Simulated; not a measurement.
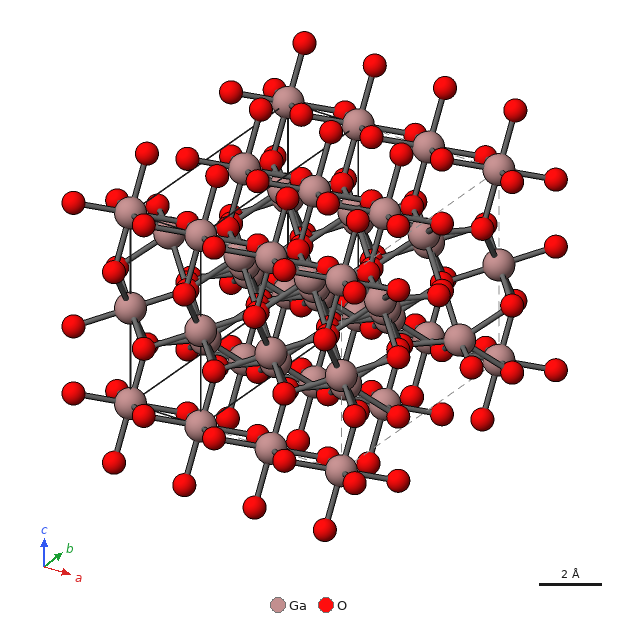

Ball-and-stick drawing of the structure, looking from a general direction. One conventional unit cell is drawn solid; the view covers 3×1×1 cells. Some atoms of the next cells are drawn as well.

Ga2O3, space group Cmcm (No. 63), a = 2.76 Å, b = 9.18 Å, c = 7.05 Å, α = 90.00°, β = 90.00°, γ = 90.00°.

Method: DFT LDA, scalar-relativistic, plane waves, PAW; cutoff 420 eV, k-points about 0.24 Å⁻¹ apart, Gaussian smearing of 0.02 eV, no spin polarisation.

### Classify it as metallic or gapped, with the value.

A semiconductor at this level, with a gap of 1.79 eV on the k-mesh (the true edges may lie between mesh points, so the gap can be somewhat smaller).

The starting point was a structure listed in the Materials Project. A relaxation with DFT LDA, scalar-relativistic, plane waves, PAW gave the geometry drawn.

Run time: a run of the LDA cell relaxation behind this (10 atoms in its input) took 88 s (wall time) on 2 threads of Arm Neoverse V2, with a peak memory of 0.62 GiB. The host was shared, so the time is rough. The program was a development build.
